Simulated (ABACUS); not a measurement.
Band-structure run, with input and output: Sn

- system: Sn (I4₁/amd, 2 atoms in the cell)
- method: Kohn-Sham DFT of a periodic cell, r2SCAN, SG15 ONCV 1.2 PBE, no spin polarisation (ABACUS 3.10.1)

The structure derives from a Materials Project entry. It belongs to a series of runs on one base structure; here: bands on the converged density.

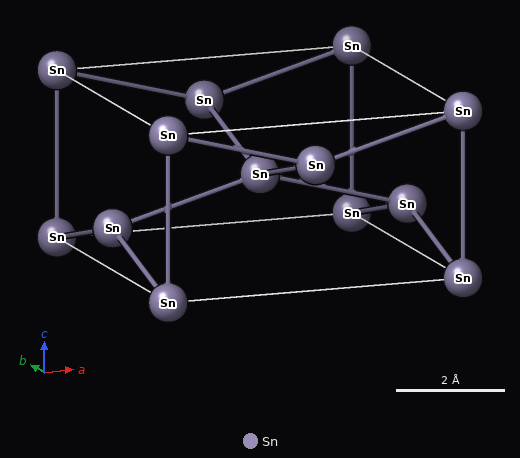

**Figure 1.** The structure as given in the input (ball-and-stick view of the cell 2 times as large as that of the calculation, set on its symmetry axes, seen slightly off an axis).

Results in brief:

| quantity | value |
| --- | --- |
| outcome | converged |
| space group (tolerance 0.01 Å) | I4₁/amd (141) |
| electrons treated | 28 |
| Fermi energy of the self-consistent step | 12.065 eV |
| hardware | 4 threads of AMD EPYC (Zen 3), 16 GiB of memory available, shared host |
| wall time | 4.3 s (CPU time 13 s) |
| peak memory | 0.4 GiB |

Points of doubt noted for this run: home made orbitals.

Input:
```
INPUT_PARAMETERS
suffix              Sn
calculation         nscf
basis_type          lcao
pseudo_dir          ./
orbital_dir         ./
symmetry            -1
dft_functional      MGGA_X_R2SCAN+MGGA_C_R2SCAN
ecutwfc             100.0
pseudo_rcut         10
nspin               1
nbands              24
ks_solver           scalapack_gvx
smearing_method     fd
smearing_sigma      0.00367493
scf_thr             1e-07
scf_nmax            100
mixing_type         broyden
mixing_beta         0.7
mixing_tau          1
init_chg            file
out_band            1
```

File STRU:
```
ATOMIC_SPECIES
Sn 118.7100 Sn_ONCV_PBE-1.2.upf

NUMERICAL_ORBITAL
Sn_confined-atom_8au_2s2p2d.orb

LATTICE_CONSTANT
1.8897261246

LATTICE_VECTORS
-2.9401404553 2.9401404553 1.5993019889
2.9401404553 -2.9401404553 1.5993019889
2.9401404553 2.9401404553 -1.5993019889

ATOMIC_POSITIONS
Direct

Sn
0.0
2
0.0000000000 0.0000000000 0.0000000000 1 1 1
0.7500000000 0.2500000000 0.5000000000 1 1 1
```

File KPT:
```
K_POINTS
11
Line
0.00000000 0.00000000 0.00000000 10 // G
0.00000000 0.00000000 0.50000000 10 // X
-0.50000000 0.50000000 0.50000000 10 // M
0.00000000 0.00000000 0.00000000 10 // G
0.32397157 0.32397157 -0.32397157 10 // Z
0.25000000 0.25000000 0.25000000 10 // P
0.00000000 0.50000000 0.00000000 10 // N
-0.32397157 0.67602843 0.32397157 10 // Z1
-0.50000000 0.50000000 0.50000000 1 // M
0.00000000 0.00000000 0.50000000 10 // X
0.25000000 0.25000000 0.25000000 1 // P
```

Launch command:
```bash
OMP_NUM_THREADS=1 mpirun -np 4 abacus > log
```

What the program printed:
```
ABACUS v3.10.1

               Atomic-orbital Based Ab-initio Computation at UStc

 ------------------------------------------------------------------------------------

 READING GENERAL INFORMATION
                           global_out_dir = OUT.Sn/
                           global_in_card = INPUT
                               pseudo_dir = ./
                              orbital_dir = ./
                                    DSIZE = 4
                                    GSIZE = 1

 READING UNITCELL INFORMATION
                                    ntype = 1
                  lattice constant (Bohr) = 1.88973
              lattice constant (Angstrom) = 1

 READING ATOM TYPE 1
                               atom label = Sn
                      L=0, number of zeta = 2
                      L=1, number of zeta = 2
                      L=2, number of zeta = 2
             number of atom for this type = 2

                        TOTAL ATOM NUMBER = 2
DIRECT COORDINATES
    atom                   x                   y                   z     mag                  vx                  vy                  vz
taud_Sn1            0.0000000000        0.0000000000        0.0000000000  0.0000        0.0000000000        0.0000000000        0.0000000000
taud_Sn2            0.7500000000        0.2500000000        0.5000000000  0.0000        0.0000000000        0.0000000000        0.0000000000

                          Volume (Bohr^3) = 373.184
                             Volume (A^3) = 55.3001

 Lattice vectors: (Cartesian coordinate: in unit of a_0)
             -2.94014            +2.94014             +1.5993
             +2.94014            -2.94014             +1.5993
             +2.94014            +2.94014             -1.5993
 Reciprocal vectors: (Cartesian coordinate: in unit of 2 pi/a_0)
                   +0            +0.17006           +0.312636
             +0.17006                  +0           +0.312636
             +0.17006            +0.17006                  +0
 The esolver type has been set to : ksdft_lcao

                PAO radial cut off (Bohr) = 10

 Read in pseudopotential file is Sn_ONCV_PBE-1.2.upf
                     pseudopotential type = NC
          exchange-correlation functional = PBE
                 nonlocal core correction = 0
                        valence electrons = 14
                                     lmax = 2
                           number of zeta = 0
                     number of projectors = 6
                           L of projector = 0
                           L of projector = 0
                           L of projector = 1
                           L of projector = 1
                           L of projector = 2
                           L of projector = 2
 XC functional updated to : MGGA_X_R2SCAN+MGGA_C_R2SCAN
          exchange-correlation functional = MGGA_X_R2SCAN+MGGA_C_R2SCAN
     initial pseudo atomic orbital number = 0

 SETUP THE ELECTRONS NUMBER
            electron number of element Sn = 14
      total electron number of element Sn = 28
            AUTOSET number of electrons:  = 28
                           occupied bands = 14
                                   NLOCAL = 36
                                   NBANDS = 24
                                   NBANDS = 24
                                   NLOCAL = 36

%%%%%%%%%%%%%%%%%%%%%%%%%%%%%%%%%%%%%%%%%%%%%%%%%%%%%%%%%%%%%%%%%%%%%%%%%%%%%%%%%%%%%%%%%%%%%%%%%%%%%%%%%%
 Warning: the number of valence electrons in pseudopotential > 4 for Sn: [Kr] 4d10 5s2 5p2
 Pseudopotentials with additional electrons can yield (more) accurate outcomes, but may be less efficient.
 If you're confident that your chosen pseudopotential is appropriate, you can safely ignore this warning.
%%%%%%%%%%%%%%%%%%%%%%%%%%%%%%%%%%%%%%%%%%%%%%%%%%%%%%%%%%%%%%%%%%%%%%%%%%%%%%%%%%%%%%%%%%%%%%%%%%%%%%%%%%

 SETUP THE PLANE WAVE BASIS
 energy cutoff for charge/potential (unit:Ry) = 400
            fft grid for charge/potential = [ 54, 54, 54 ]
                        fft grid division = [ 2, 2, 2 ]
        big fft grid for charge/potential = [ 27, 27, 27 ]
                                     nbxx = 5103
                                     nrxx = 40824

 SETUP PLANE WAVES FOR CHARGE/POTENTIAL
                    number of plane waves = 50363
                         number of sticks = 1513

 PARALLEL PW FOR CHARGE/POTENTIAL
     PROC   COLUMNS(POT)             PW
        1            378          12590
        2            378          12591
        3            378          12591
        4            379          12591
 --------------- sum -------------------
        4           1513          50363
                            number of |g| = 2546
                                  max |g| = 36.1723
                                  min |g| = 0

----------- Double Check Mixing Parameters Begin ------------
mixing_type: broyden
mixing_beta: 0.7
mixing_gg0: 1
mixing_gg0_min: 0.1
mixing_ndim: 8
----------- Double Check Mixing Parameters End ------------

 SETUP K-POINTS
                                    nspin = 1
                                   nkstot = 92
K-POINTS DIRECT COORDINATES
 KPOINTS    DIRECT_X    DIRECT_Y    DIRECT_Z  WEIGHT
       1  0.00000000  0.00000000  0.00000000  1.0000
       2  0.00000000  0.00000000  0.05000000  1.0000
       3  0.00000000  0.00000000  0.10000000  1.0000
       4  0.00000000  0.00000000  0.15000000  1.0000
       5  0.00000000  0.00000000  0.20000000  1.0000
       6  0.00000000  0.00000000  0.25000000  1.0000
       7  0.00000000  0.00000000  0.30000000  1.0000
       8  0.00000000  0.00000000  0.35000000  1.0000
       9  0.00000000  0.00000000  0.40000000  1.0000
      10  0.00000000  0.00000000  0.45000000  1.0000
      11  0.00000000  0.00000000  0.50000000  1.0000
      12 -0.05000000  0.05000000  0.50000000  1.0000
      13 -0.10000000  0.10000000  0.50000000  1.0000
      14 -0.15000000  0.15000000  0.50000000  1.0000
      15 -0.20000000  0.20000000  0.50000000  1.0000
      16 -0.25000000  0.25000000  0.50000000  1.0000
      17 -0.30000000  0.30000000  0.50000000  1.0000
      18 -0.35000000  0.35000000  0.50000000  1.0000
      19 -0.40000000  0.40000000  0.50000000  1.0000
      20 -0.45000000  0.45000000  0.50000000  1.0000
      21 -0.50000000  0.50000000  0.50000000  1.0000
      22 -0.45000000  0.45000000  0.45000000  1.0000
      23 -0.40000000  0.40000000  0.40000000  1.0000
      24 -0.35000000  0.35000000  0.35000000  1.0000
      25 -0.30000000  0.30000000  0.30000000  1.0000
      26 -0.25000000  0.25000000  0.25000000  1.0000
      27 -0.20000000  0.20000000  0.20000000  1.0000
      28 -0.15000000  0.15000000  0.15000000  1.0000
      29 -0.10000000  0.10000000  0.10000000  1.0000
      30 -0.05000000  0.05000000  0.05000000  1.0000
[... 62 further k points ...]

           k-point number in this process = 92
       minimum distributed K point number = 92

[... K-POINTS CARTESIAN COORDINATES: 92 rows ...]

[... K-POINTS DIRECT COORDINATES: 92 rows ...]

 SETUP PLANE WAVES FOR WAVE FUNCTIONS
     energy cutoff for wavefunc (unit:Ry) = 100
              fft grid for wave functions = [ 54, 54, 54 ]
                    number of plane waves = 7715
                         number of sticks = 437

 PARALLEL PW FOR WAVE FUNCTIONS
     PROC   COLUMNS(POT)             PW
        1            109           1928
        2            109           1928
        3            110           1929
        4            109           1930
 --------------- sum -------------------
        4            437           7715

 SET NONLOCAL PSEUDOPOTENTIAL PROJECTORS
 max number of nonlocal projetors among all species is 6

 -------------------------------------------
 NONSELF-CONSISTENT
 -------------------------------------------

 SETUP SEARCHING RADIUS FOR PROGRAM TO SEARCH ADJACENT ATOMS
                  longest orb rcut (Bohr) = 8
   longest nonlocal projector rcut (Bohr) = 3.44
                     search radius (Bohr) = 22.9
              searching radius is (Bohr)) = 22.9
         searching radius unit is (Bohr)) = 1.89
                         PeriodicBoundary = 1
                        Radius(unit:lat0) = 12.1
                                   glayer = [ 6, 6, 4 ]
                             glayer_minus = [ 5, 5, 3 ]

Find the coordinate range of the input atom(unit:lat0).
                                  min_tau = [ -38.2, -38.2, -20.8 ]
                                  max_tau = [ 38.2, 41.2, 21.6 ]
                                BoxNumber = [ 11, 11, 7 ]

 SETUP EXTENDED REAL SPACE GRID FOR GRID INTEGRATION
                          real space grid = [ 54, 54, 54 ]
                 big cell numbers in grid = [ 27, 27, 27 ]
             meshcell numbers in big cell = [ 2, 2, 2 ]
                        extended fft grid = [ 41, 41, 28 ]
                dimension of extened grid = [ 110, 110, 84 ]
                            UnitCellTotal = 125
              Atom number in sub-FFT-grid = 2
    Local orbitals number in sub-FFT-grid = 36
                                ParaV.nnr = 23490
                                 init_chg = file
 try to read charge from file
 Read in the charge density: OUT.Sn//Sn-CHARGE-DENSITY.restart
 try to read kinetic energy density from file
 Read in the kinetic energy density: OUT.Sn//Sn-TAU-DENSITY.restart

 LCAO ALGORITHM --------------- ION=   1  ELEC=   1--------------------------------
[... levels at 92 k points of this process ...]

 Density error is 0.00000000000
----------------------------------------------------------
     Energy           Rydberg                 eV
----------------------------------------------------------
 E_KohnSham     -239.9727921347      -3264.9973380015
 E_KS(sigma->0) -239.9726690722      -3264.9956636505
 E_Harris       -239.9727921347      -3264.9973380015
 E_band         -9.1608285776        -124.6394670562
 E_one_elec     -61.2743033024       -833.6796658932
 E_Hartree      45.3694054571        617.2824290891
 E_xc           -27.9923302658       -380.8551919132
 E_Ewald        -196.0753178986      -2667.7415605822
 E_entropy(-TS) -0.0002461250        -0.0033487019
 E_descf        0.0000000000         0.0000000000
 E_exx          0.0000000000         0.0000000000
 E_Fermi        0.8640999653         11.7566831691
----------------------------------------------------------

 charge density convergence is achieved
 final etot is -3264.9973380 eV
 EFERMI = 11.756683169 eV

 STATE ENERGY(eV) AND OCCUPATIONS    NSPIN == 1
 1/92 kpoint (Cartesian) = 0.0000 0.0000 0.0000 (1587 pws)
       1       -9.34857      0.0217391
       2       -9.24229      0.0217391
       3       -9.20179      0.0217391
       4       -9.18495      0.0217391
       5       -9.01341      0.0217391
       6       -9.01341      0.0217391
       7       -9.00314      0.0217391
       8       -9.00314      0.0217391
       9       -8.91151      0.0217391
      10       -8.79818      0.0217391
      11       0.544180      0.0217391
      12        8.02275      0.0217391
      13        10.0951      0.0217391
      14        10.0951      0.0217391
      15        15.9129    1.72585e-38
      16        18.8119    1.13807e-63
      17        18.8119    1.13807e-63
      18        19.2405    2.15388e-67
      19        19.2456    1.94559e-67
      20        22.9630        0.00000
      21        23.7078        0.00000
      22        24.2314        0.00000
      23        25.0003        0.00000
      24        25.3399        0.00000

 2/92 kpoint (Cartesian) = 0.0085030 0.0085030 0.0000 (1588 pws)
       1       -9.34627      0.0217391
       2       -9.24278      0.0217391
       3       -9.19991      0.0217391
       4       -9.18641      0.0217391
       5       -9.01463      0.0217391
       6       -9.01213      0.0217391
       7       -9.00249      0.0217391
       8       -9.00230      0.0217391
       9       -8.91290      0.0217391
      10       -8.80050      0.0217391
      11       0.567082      0.0217391
      12        7.82376      0.0217391
      13        10.1224      0.0217391
      14        10.2566      0.0217391
      15        16.0238    1.87909e-39
      16        18.4693    1.07778e-60
      17        18.6801    1.58976e-62
      18        19.2288    2.72571e-67
      19        19.4219    5.72987e-69
      20        23.1391        0.00000
      21        23.7275        0.00000
      22        24.1069        0.00000
      23        25.0619        0.00000
      24        25.4106        0.00000

 3/92 kpoint (Cartesian) = 0.017006 0.017006 0.0000 (1582 pws)
       1       -9.33943      0.0217391
       2       -9.24412      0.0217391
       3       -9.19446      0.0217391
       4       -9.19042      0.0217391
       5       -9.01835      0.0217391
       6       -9.00850      0.0217391
       7       -9.00068      0.0217391
       8       -8.99982      0.0217391
       9       -8.91700      0.0217391
      10       -8.80730      0.0217391
      11       0.635839      0.0217391
      12        7.35487      0.0217391
      13        10.2043      0.0217391
      14        10.6159      0.0217391
      15        16.3530    2.59448e-42
      16        17.8749    1.56655e-55
      17        18.3227    2.02054e-59
      18        19.1813    7.04301e-67
      19        19.5761    2.62188e-70
      20        23.6165        0.00000
      21        23.7027        0.00000
      22        23.8710        0.00000
      23        25.3232        0.00000
      24        25.6189        0.00000

 4/92 kpoint (Cartesian) = 0.025509 0.025509 0.0000 (1587 pws)
       1       -9.32822      0.0217391
       2       -9.24602      0.0217391
       3       -9.19705      0.0217391
       4       -9.18486      0.0217391
       5       -9.02474      0.0217391
       6       -9.00313      0.0217391
       7       -8.99809      0.0217391
       8       -8.99573      0.0217391
       9       -8.92366      0.0217391
      10       -8.81808      0.0217391
      11       0.750533      0.0217391
      12        6.77515      0.0217391
      13        10.3410      0.0217391
      14        11.0241      0.0217391
      15        16.8888    5.75223e-47
      16        17.2083    9.66152e-50
      17        17.8190    4.79743e-55
      18        19.1113    2.85805e-66
      19        19.6096    1.34120e-70
      20        23.5675        0.00000
      21        23.6285        0.00000
      22        24.2908        0.00000
      23        25.8264        0.00000
      24        25.9552        0.00000

 5/92 kpoint (Cartesian) = 0.034012 0.034012 0.0000 (1588 pws)
       1       -9.31283      0.0217391
       2       -9.24812      0.0217391
       3       -9.20466      0.0217391
       4       -9.17226      0.0217391
       5       -9.03407      0.0217391
       6       -8.99675      0.0217391
       7       -8.99539      0.0217391
       8       -8.99012      0.0217391
       9       -8.93254      0.0217391
      10       -8.83209      0.0217391
      11       0.911179      0.0217391
      12        6.15913      0.0217391
      13        10.5324      0.0217391
      14        11.4261      0.0217099
      15        16.5180    9.57821e-44
      16        17.2400    5.12549e-50
      17        17.6097    3.15110e-53
      18        19.0289    1.48542e-65
      19        19.5458    4.80559e-70
      20        23.3730        0.00000
      21        23.4031        0.00000
      22        25.0733        0.00000
      23        26.4072        0.00000
      24        26.4856        0.00000

 6/92 kpoint (Cartesian) = 0.042515 0.042515 0.0000 (1584 pws)
       1       -9.29357      0.0217391
       2       -9.25005      0.0217391
       3       -9.21294      0.0217391
       4       -9.15662      0.0217391
       5       -9.04667      0.0217391
       6       -8.99368      0.0217391
       7       -8.99004      0.0217391
       8       -8.98310      0.0217391
       9       -8.94287      0.0217391
      10       -8.84831      0.0217391
      11        1.11771      0.0217391
      12        5.54026      0.0217391
      13        10.7778      0.0217391
      14        11.8141     0.00523672
      15        15.8284    9.35504e-38
      16        16.6341    9.38017e-45
      17        18.4875    7.48470e-61
      18        18.9442    8.08063e-65
      19        19.4158    6.47196e-69
      20        23.1717        0.00000
      21        23.2051        0.00000
      22        25.9109        0.00000
      23        26.9633        0.00000
      24        27.1946        0.00000

[... levels at 86 further k points ...]

 --------------------------------------------
 !FINAL_ETOT_IS -3264.997338001474 eV
 --------------------------------------------

 Output bands in file: OUT.Sn/BANDS_1.dat
```
